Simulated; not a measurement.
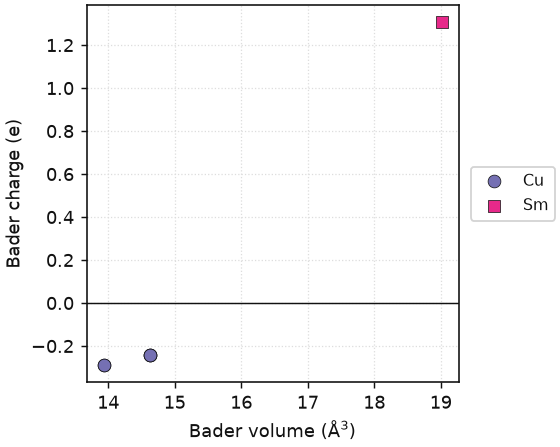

Write a caption with the findings.

Bader charges of the atoms (positive: electrons lost), against the volumes of their basins. System: SmCu5, space group P6/mmm (No. 191), 6 atoms in the cell, a database entry, rescaled. DFT with PBE, PAW plane waves, Ueff = 3.57 eV on Cu d; Ueff = 2.58 eV on Sm f, no spin polarisation, 6×6×6 k mesh, cold smearing of 0.28 eV.

The Bader charges are Sm +1.31 e and Cu −0.26 e. Electrons move from Sm to Cu, 1.3 e a cell. Sm has the largest basins, 19.0 Å³ on average, and Cu the smallest, 14.3 Å³.

The open f shell carries no moment in this run, so this isn't likely the ground state. This magnetic state lies 855 meV an atom above the lowest one found. Spin-orbit coupling is left out, which matters for Sm.

The run behind this (6 atoms in its input) took 3.4 min (wall time) on one thread (processor not recorded). The program was a development build.
